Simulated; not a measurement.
**HfS$_{2}$: single-point calculation**

The run: single-point calculation of HfS$_{2}$ (slab, 6 atoms in the cell). Method and program: DFT, r2SCAN, dispersion d3bj, plane waves, PAW, no spin polarisation.

The structure derives from a Materials Project entry. Figures and captions count atoms from 1; the log counts them from 0 in places.

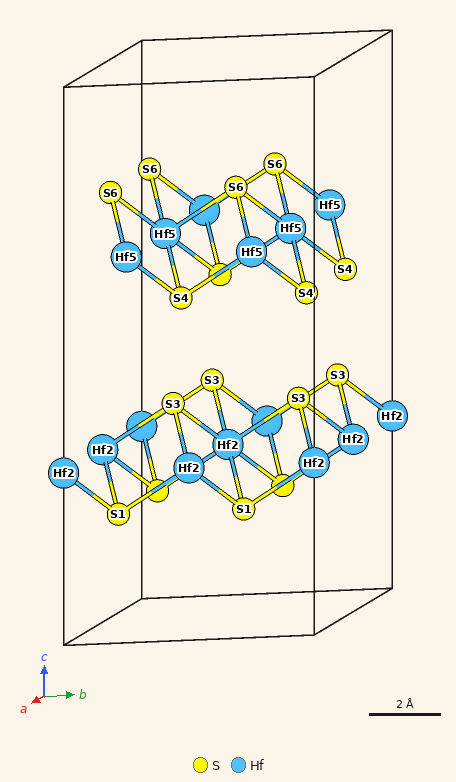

**Figure 1.** The structure (ball-and-stick view of the 2 × 2 repeat of the cell, with the vacuum cut short, seen slightly off an axis; atoms are numbered from 1 in the order of the input). Near neighbours in the crystal (not all of them lie inside the picture): S has 3 Hf at 2.54 to 2.55 Å; Hf has 6 S at 2.54 to 2.55 Å.

## Input
```yaml
crystal:
  lattice:
    - [3.6183310015, 0.0, 0.0]
    - [-1.8091655007, 3.1335665666, 0.0]
    - [0.0, 0.0, 23.3211620379]
  atoms:
    - { symbol: S, position: [0.6666666667, 0.3333333334, 0.1929577948] }
    - { symbol: Hf, position: [0.0, 0.0, 0.255351757] }
    - { symbol: S, position: [0.3333333333, 0.6666666667, 0.3175763014] }
    - { symbol: S, position: [0.6666666667, 0.8333333334, 0.4563193777] }
    - { symbol: Hf, position: [0.0, 0.5, 0.5185438562] }
    - { symbol: S, position: [0.3333333333, 1.1666666667, 0.5809368] }
kpoints:
  mp_grid: { grid: [9, 9, 1] }
hamiltonian:
  xc: r2scan
  dispersion: d3bj
scf:
  occupations: { method: gaussian, width: 0.05 }
  initial_density: { chi_scale: 0.0 }
output:
  forces: true
  eigenvalues: true
efield:
  axis: 3
  dipole_correction: true
  ramp_width: 0.04
```

Hardware: 1 thread of Arm Neoverse V1, 24 GiB of memory available, shared host.

Launch command:
```bash
dft run input.yaml --threads 1 --pin off --max-ram 3072MiB --backend cpu --events-out ev --progress --plain --runs-dir out
```

## Log
```
Warning: the engine holds no damping parameters fitted to this dispersion correction and functional, so the run takes those fitted to r2scan beside the three-body term, which d3bj leaves out (hamiltonian.dispersion, under Limitations)
Engine: dft, aarch64-unknown-linux-gnu
Pseudopotentials: kind: paw
Pseudopotential: S, paw, valence charge 6, recommended cutoff 500 eV (meta_gga), S.paw
Pseudopotential: Hf, paw, valence charge 26, recommended cutoff 500 eV (meta_gga), Hf.paw
Functional definition: r2SCAN
  parameter k0 = 0.174
  parameter k1 = 0.065
  parameter a1 = 4.9479
  exchange = r2scan_x(k0 = k0, k1 = k1, a1 = a1)
  correlation = r2scan_c
Crystal: 6 atoms, lattice volume = 264.422 Å³
Basis set: ecut = 500 eV, 6781 PW (Γ), exchange–correlation on 108×108×720 points (64 copies of the dense FFT grid, shifted against one another)
Bands: 46, of which v1, the nominal top of the filled ones, is band 38 counted from 1 (37 counted from 0)
Symmetry: 2 space group operations
k-points: 25 of 81 (time reversal used)
Non-local potential: S, projectors of the file, l = 0: 2, l = 1: 2, l = 2: 2
Non-local potential: Hf, projectors of the file, l = 0: 3, l = 1: 2, l = 2: 2, l = 3: 3
PAW form: soft (Blöchl's): semilocal exchange-correlation on the pseudo side does not see the compensation charge
PAW frozen core: S, regenerated for the run's functional (the file was generated under x = pbe(κ = 0.804, μ = 0.2195149727645171), c = pbe(β = 0.06672455060314922))
PAW frozen core: Hf, regenerated for the run's functional (the file was generated under x = pbe(κ = 0.804, μ = 0.2195149727645171), c = pbe(β = 0.06672455060314922))
PAW one-centre angular grid: S, 302 points (default); XC on 160 Gauss nodes
PAW one-centre angular grid: Hf, 974 points (default); XC on 160 Gauss nodes
Initial density: superposition of atomic densities (chi_scale 0, normalization cell)
Initial wavefunctions: pseudopotential atomic-orbital guess
Functional: x = r2scan, c = r2scan; τ floored in thin density (d = 2e-4 eV/Å³)
SCF iter   1: F=—  HF=-35101.781241 eV  |F-HF|=—  |Δ(HF+E_count)|=         —  Δρ=3.71e-2  dr2=5.59e0  dr2_τ=3.89e-1  ethr=3.10e-3  p=-0.000 e·Å  D=-2.16e-6 V/Å  ΔV_dip=0.00 eV  dr2_dipole=1.33e-8  V_vac-E_F(+/−)=6.90/6.90 eV  ⟨swp⟩=7.4  Hψ=4914  notcnv=0  defer=2
efield: sawtooth ramp at fractional position 0.8669 (placed from the atoms, in the widest stretch of the axis that holds none; the zero of the levels goes with the place), width 0.0400; the density the first Hamiltonian is built on has a dipole p = -0.000 e·Å; the dipole correction subtracts the counter field D = -2.16e-6 V/Å, which shifts the + side's vacuum level by +0.00 eV against the − side's; the planar-averaged density in the ramp window peaks in size at 1.2e-7 e/Å³
preconditioner: auto → Resta (q_TF=auto, 2.216 Å⁻¹)  ε∞=3.1  [insulator: Δε(μ)=2.208 eV  Ē_g=12.237 eV  σ=0.050 eV  W_gap=1.00  n_scr=58 (ndim 8)  ℏωp=17.7 eV  f_vac=0.481  D(μ)=0.00/eV (n_scr^D=0)  ε∞_Penn≈3.1  vacuum switching on, ρ_ref=1.1e-2 e/Å³]
SCF iter   2: F=—  HF=-35100.755989 eV  |F-HF|=—  |Δ(HF+E_count)|=    1.03e0  Δρ=1.66e-2  dr2=7.21e-1  dr2_τ=9.19e-2  ethr=3.10e-3  p=-0.000 e·Å  D=-3.60e-5 V/Å  ΔV_dip=0.00 eV  dr2_dipole=4.70e-8  V_vac-E_F(+/−)=6.60/6.60 eV  ⟨swp⟩=3.0  Hψ=2347  notcnv=0  defer=60
SCF iter   3: F=—  HF=-35100.810799 eV  |F-HF|=—  |Δ(HF+E_count)|=   5.48e-2  Δρ=6.31e-3  dr2=8.52e-2  dr2_τ=5.67e-3  ethr=9.49e-4  p=0.000 e·Å  D=2.85e-5 V/Å  ΔV_dip=-0.00 eV  dr2_dipole=8.57e-8  V_vac-E_F(+/−)=6.14/6.14 eV  ⟨swp⟩=2.0  Hψ=1975  notcnv=0  defer=60
SCF iter   4: F=—  HF=-35100.828319 eV  |F-HF|=—  |Δ(HF+E_count)|=   1.75e-2  Δρ=3.17e-3  dr2=1.84e-2  dr2_τ=2.04e-3  ethr=1.12e-4  p=-0.000 e·Å  D=-4.15e-5 V/Å  ΔV_dip=0.00 eV  dr2_dipole=5.13e-8  V_vac-E_F(+/−)=6.07/6.07 eV  ⟨swp⟩=2.7  Hψ=2219  notcnv=0  defer=60
SCF iter   5: F=—  HF=-35100.830387 eV  |F-HF|=—  |Δ(HF+E_count)|=   2.07e-3  Δρ=7.21e-4  dr2=1.15e-3  dr2_τ=2.61e-4  ethr=2.42e-5  p=0.000 e·Å  D=9.06e-6 V/Å  ΔV_dip=-0.00 eV  dr2_dipole=1.54e-8  V_vac-E_F(+/−)=6.00/6.00 eV  ⟨swp⟩=2.0  Hψ=2105  notcnv=0  defer=60
SCF iter   6: F=—  HF=-35100.830756 eV  |F-HF|=—  |Δ(HF+E_count)|=   3.69e-4  Δρ=1.57e-4  dr2=1.07e-4  dr2_τ=1.51e-5  ethr=1.52e-6  p=-0.000 e·Å  D=-1.22e-5 V/Å  ΔV_dip=0.00 eV  dr2_dipole=7.70e-9  V_vac-E_F(+/−)=5.97/5.97 eV  ⟨swp⟩=2.0  Hψ=1990  notcnv=0  defer=60
SCF iter   7: F=—  HF=-35100.830891 eV  |F-HF|=—  |Δ(HF+E_count)|=   1.35e-4  Δρ=6.49e-5  dr2=2.80e-5  dr2_τ=7.00e-7  ethr=1.41e-7  p=0.000 e·Å  D=1.80e-5 V/Å  ΔV_dip=-0.00 eV  dr2_dipole=1.57e-8  V_vac-E_F(+/−)=5.95/5.96 eV  ⟨swp⟩=2.0  Hψ=1840  notcnv=0  defer=60
SCF iter   8: F=—  HF=-35100.830971 eV  |F-HF|=—  |Δ(HF+E_count)|=   8.02e-5  Δρ=4.71e-5  dr2=4.56e-5  dr2_τ=8.43e-7  ethr=3.69e-8  p=-0.000 e·Å  D=-2.77e-5 V/Å  ΔV_dip=0.00 eV  dr2_dipole=5.25e-8  V_vac-E_F(+/−)=5.95/5.95 eV  ⟨swp⟩=2.2  Hψ=2110  notcnv=0  defer=60
SCF iter   9: F=—  HF=-35100.830969 eV  |F-HF|=—  |Δ(HF+E_count)|=   2.27e-6  Δρ=7.83e-6  dr2=2.90e-7  dr2_τ=1.89e-8  ethr=3.69e-8  p=0.000 e·Å  D=4.22e-6 V/Å  ΔV_dip=-0.00 eV  dr2_dipole=7.33e-11  V_vac-E_F(+/−)=5.95/5.95 eV  ⟨swp⟩=2.0  Hψ=1356  notcnv=0  defer=60
SCF iter  10: F=-35100.830969 eV  HF=-35100.830969 eV  |F-HF|=1.04e-8  |Δ(HF+E_count)|=   5.34e-7  Δρ=2.26e-6  dr2=2.51e-8  dr2_τ=5.67e-10  ethr=1.32e-10  p=-0.000 e·Å  D=-5.74e-7 V/Å  ΔV_dip=0.00 eV  dr2_dipole=8.25e-10  V_vac-E_F(+/−)=5.95/5.95 eV  ⟨swp⟩=14.4  Hψ=6241  notcnv=0
SCF 1 converged in 10 iterations: F = -35100.830969 eV  dr2 = 2.51e-8
  greatest PAW one-centre occupation: 0.998 electrons in one spin orbital (limit 2), on the Hf atom at site 1 (counted from 0), in its partial waves of l = 3
```

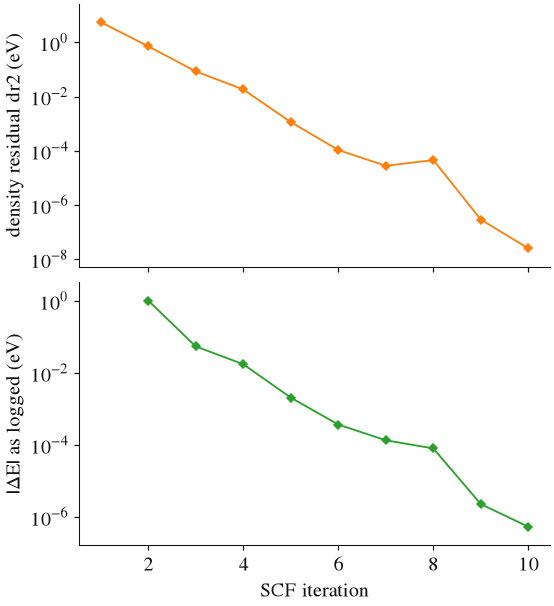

**Figure 2.** Convergence of the self-consistent field: density residual dr2 and size of the energy change against the SCF iteration. The residual falls almost steadily, with no more than small rises.

```
SCF converged after 10 iterations
Free energy (F): -35100.830969 eV
Harris-Foulkes:  -35100.830969 eV  (|F-HF|=1.04e-8)
Internal energy: -35100.830969 eV  (E = F + TS)
E sigma→0 (E₀):  -35100.830969 eV
Fermi energy:    1.843092 eV
Dipole field:    D = 0.000033 V/Å  (p = 0.000048 e·Å, saw-weighted, corrected)
Work function:   Φ+ = 5.9448 eV   Φ− = 5.9456 eV
Levels:          The Fermi level and band energies are counted from a zero that moves with the ramp; work functions are not
--- Per-component energies (eV) ---
  E_band       = -1043.523189
  E_kinetic    = 1268.286884
  E_local      = -65509.326853  (includes V_loc(G=0)·N_el)
  E_nonlocal   = -2383.171586
  E_hartree    = 31835.551525
  E_xc         = -933.748583
  E_vxc        = -964.163686  (∫ρ·V_xc dr)
  E_paw        = -16340.185594  (= ΣΔE_a)
  E_vpaw       = 2827.239384  (= ΣTr[D̂ρ^β])
  E_aug_tail   = 0.000002  (compensation charges beyond the density's cutoff)
  E_vtau       = 46.530028  (kinetic-family band-sum trace: ∫τ·v_τ [+ j·A + Jᵃ·Aᵃ] dr)
  E_efield     = 0.000000  (sawtooth field / dipole correction)
  E_vefield    = -0.000000  (∫n·V_field dr)
  E_ewald      = 16962.280146
  E_disp       = -0.720887  (pairwise vdW)
  E_core_change = 0.203977  (= ΣΔE_core)
  E_smearing   = -0.000000  (= −TS)
  E_closure    = -0.000000  (closes the sum)
  Σ components = -35100.830969   (vs F -35100.830969, Δ=0.00e0)
--- Forces (eV/Å), atoms counted from 1 ---
  atom   1  S     -0.00820660    -0.00473808     0.14851214
  atom   2  Hf     0.00131850     0.00076124    -0.02553802
  atom   3  S     -0.04477818    -0.02585269    -0.18496275
  atom   4  S      0.04477829     0.02585276     0.18487071
  atom   5  Hf    -0.00131837    -0.00076116     0.02539647
  atom   6  S      0.00820662     0.00473809    -0.14826438
  max |Σ_I F_I| component: 1.42e-5 eV/Å
--- Band table (eV; the first three rows and the last of 25) ---
  k-point 0: bands = ["-62.5359", "-62.5358", "-30.5457", "-30.5456", "-30.4337", "-30.4337", "-30.4316", "-30.4315", "-12.3727", "-12.2792", "-11.3236", "-11.2670", "-10.9576", "-10.9576", "-10.9472", "-10.9471", "-10.9471", "-10.9470", "-10.9329", "-10.9329", "-10.9326", "-10.9325", "-10.9209", "-10.9209", "-10.5802", "-10.4866", "-3.3575", "-2.8331", "-1.6217", "-1.6177", "-1.6130", "-1.6084", "-0.1918", "0.6415", "1.0797", "1.0943", "1.1132", "1.1230", "3.5037", "3.5065", "3.5110", "3.5171", "4.2145", "4.4596", "7.0943", "7.1253"]
  k-point 1: bands = ["-62.5350", "-62.5350", "-30.5408", "-30.5407", "-30.4566", "-30.4566", "-30.4386", "-30.4385", "-12.2330", "-12.1389", "-11.3090", "-11.2546", "-10.9564", "-10.9563", "-10.9454", "-10.9454", "-10.9404", "-10.9398", "-10.9342", "-10.9342", "-10.9331", "-10.9331", "-10.9238", "-10.9237", "-10.5981", "-10.5112", "-3.1977", "-2.6845", "-1.9616", "-1.8422", "-1.5444", "-1.5442", "0.1395", "0.2460", "0.3141", "0.7598", "0.7840", "0.8717", "3.5039", "3.5236", "3.9275", "3.9277", "4.4444", "4.7390", "6.5179", "6.7476"]
  k-point 2: bands = ["-62.5329", "-62.5328", "-30.5293", "-30.5292", "-30.5170", "-30.5169", "-30.4524", "-30.4523", "-11.8723", "-11.7788", "-11.2666", "-11.2181", "-10.9532", "-10.9532", "-10.9412", "-10.9411", "-10.9382", "-10.9381", "-10.9347", "-10.9346", "-10.9299", "-10.9299", "-10.9123", "-10.9081", "-10.6440", "-10.5735", "-2.8367", "-2.4761", "-2.3199", "-2.0836", "-1.4043", "-1.4039", "-1.1367", "-1.0315", "0.2710", "0.2817", "0.3958", "0.8673", "3.1696", "3.2450", "4.6669", "4.6671", "4.9432", "5.2484", "6.3260", "6.7415"]
  k-point 24: bands = ["-62.5284", "-62.5284", "-30.6309", "-30.6308", "-30.5017", "-30.5017", "-30.4933", "-30.4933", "-11.2177", "-11.1684", "-11.1548", "-11.1296", "-10.9468", "-10.9467", "-10.9466", "-10.9466", "-10.9457", "-10.9456", "-10.9345", "-10.9344", "-10.9297", "-10.9296", "-10.8922", "-10.8813", "-10.4483", "-10.3985", "-3.6377", "-3.5877", "-2.2388", "-2.1282", "-1.3456", "-1.3297", "-1.3073", "-1.2244", "-0.6560", "-0.4937", "-0.4495", "0.0376", "3.0075", "3.2951", "5.5480", "5.5484", "5.6369", "5.6437", "7.1397", "7.4430"]
```

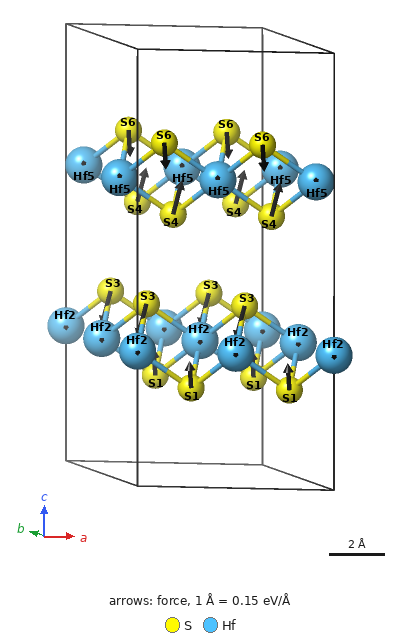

**Figure 3.** Forces on the atoms as black arrows (ball-and-stick view of the 2 × 2 repeat of the cell, with the vacuum cut short, seen slightly off an axis; atoms are numbered from 1 in the order of the input). The largest act on S3, S4 (0.19 eV/Å); S1, S6 (0.15 eV/Å). The geometry is not a stationary point of this energy.

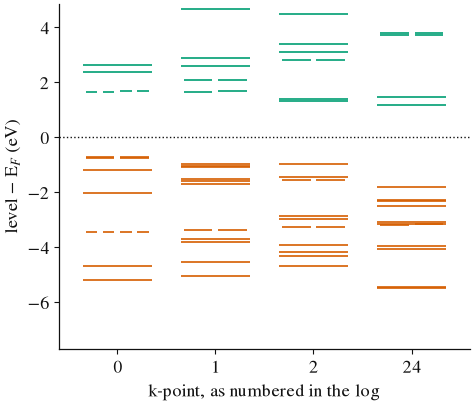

**Figure 4.** Kohn–Sham levels near the Fermi level (dotted) at the few k-points that the log prints; levels within 0.02 eV of each other stand side by side. Among these points the highest filled and lowest empty levels are 1.88 eV apart; the gap on the full mesh, 1.44 eV, has an edge at a point that isn't printed.

## Summary

```json
{"quantity": "outcome", "value": "converged"}
{"quantity": "electrons treated", "value": "76"}
{"quantity": "free energy", "value": "−35100.8310 eV"}
{"quantity": "Fermi energy", "value": "1.843 eV"}
{"quantity": "gap on the k-point mesh", "value": "1.44 eV"}
{"quantity": "largest force (length of the vector)", "value": "0.192 eV/Å"}
{"quantity": "wall time", "value": "77 s"}
{"quantity": "peak memory", "value": "1 GiB"}
```

Settings chosen away from the usual ones: hamiltonian.xc set to r2scan (from pbe); scf.initial_density.chi_scale set to 0.0; basis.ecutwfc removed. Notes on the run: the dispersion correction has no parameters fitted for this combination and takes those fitted for r2SCAN with other terms. Spin–orbit coupling is left out, which matters for Hf.
